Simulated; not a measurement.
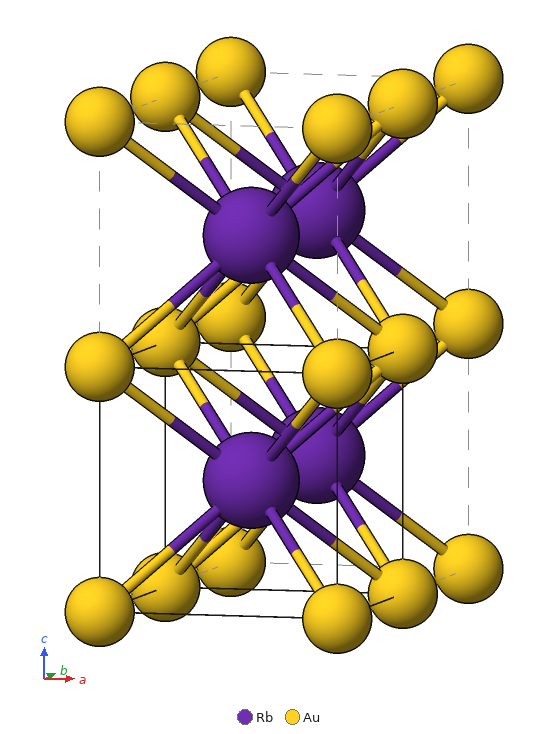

We look at a ball-and-stick model of the crystal slightly off an axis. Shown are 1×2×2 repeats of the conventional unit cell, one of them outlined in solid lines.

- The formula is RbAu.
- The atoms follow space group Pm-3m (No. 221); the Bravais lattice is primitive cubic.
- Prototype: caesium chloride (CsCl, B2) type.
- Atoms per cell: 2 (1 Rb, 1 Au).
- Each Rb atom is coordinated by eight Au in a cubic arrangement. Each Au is bonded to eight Rb in a cubic arrangement.
- The bonds build a three-dimensional framework.

The structure comes from a measured structure from the Crystallography Open Database. The cell was then strained or its atoms displaced on purpose. A calculation with the program used it as input.

Timing: the run behind this (2 atoms in its input) needed 6.4 s (wall time) on one thread of Arm Neoverse V2, with a peak memory of 0.47 GiB. The host was shared, so the time is rough. The program was a development build.
